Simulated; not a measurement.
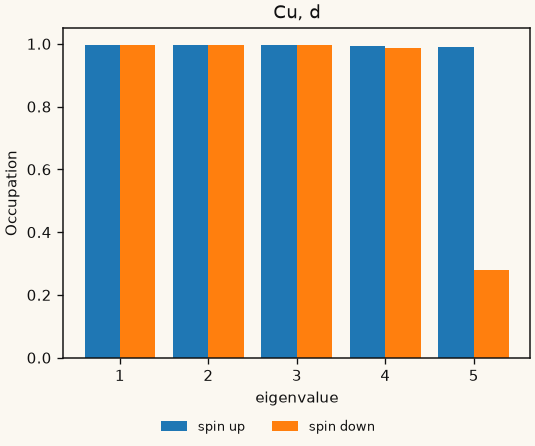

Describe the figure.

Eigenvalues of the local occupation matrix of the d shell (Löwdin-orthogonalised atomic projectors). System: Ca₂CuCl₂O₂, space group I4/mmm (No. 139), 7 atoms in the cell, a database entry, rescaled. Computed with an electronic-structure code: DFT with r2SCAN, PAW plane waves, Ueff = 6.79 eV on Cu d, spin-polarised, 6×6×6 k mesh, 500 eV cutoff.

Counting eigenvalues over 0.6 as filled, Cu has 9 filled d states (d⁹), 5 up and 4 down; the eigenvalues sum to 9.2. The small eigenvalues come from mixing with neighbours' orbitals.

The atoms aren't at rest in this cell (largest force 0.4 eV/Å), so the relaxed material can differ.

Timing: the run behind this (7 atoms in its input) took 9.1 min on one thread (processor not recorded). The program was a development build.
